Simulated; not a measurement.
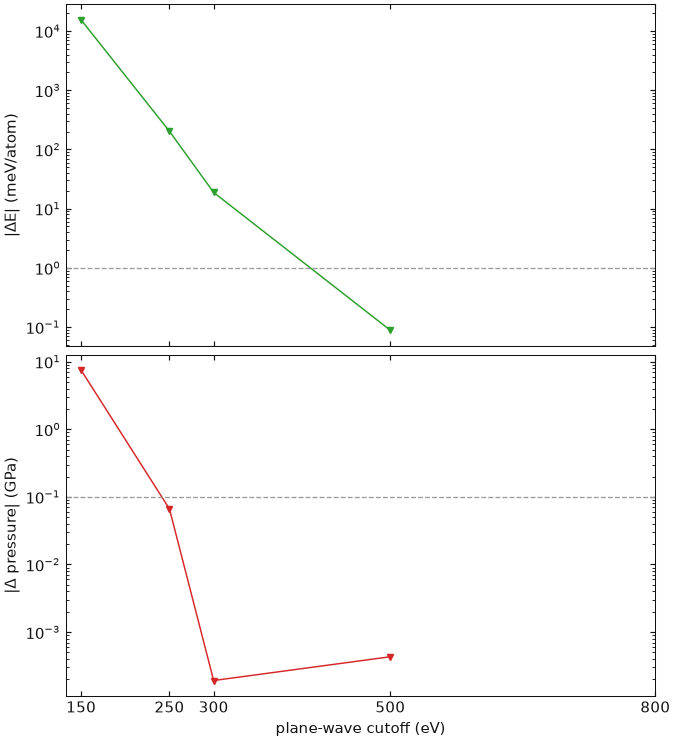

Scan of the plane-wave cutoff (density cutoff scaled with it).
Mg (P6_3/mmc, 2 atoms in the cell); the program, DFT, PBE, PAW with the program's default frozen-core files, scalar-relativistic; 12×12×7 k-mesh, Fermi–Dirac smearing of 0.08 eV.
ΔE is the free energy less its value at the largest setting, 800 eV.
Dashed lines or grey bands mark the tolerance: 1 meV/atom and 0.1 GPa.
The pressure holds the program's Pulay correction for the finite basis; without it, low cutoffs would be much further off.

**From which setting is the free energy converged to 1 meV/atom?**

The free energy is within 1 meV/atom of the largest setting's value from 500 eV on. It is off by 15000 meV/atom at 150 eV, 200 meV/atom at 250 eV and 19 meV/atom at 300 eV (always above it). The smaller bases give higher energies, which fall towards the limit as the basis grows.

**How does the pressure behave (tolerance 0.1 GPa)?**

The pressure is within 0.1 GPa of the largest setting's value from 250 eV on. It is off by 7.5 GPa at 150 eV (always above it).

Run times: 5 timed runs behind this (inputs of 2 atoms) took 1.1 to 4.2 s of wall time each (median 1.5 s), on one thread (processor not recorded). The program was a development build.
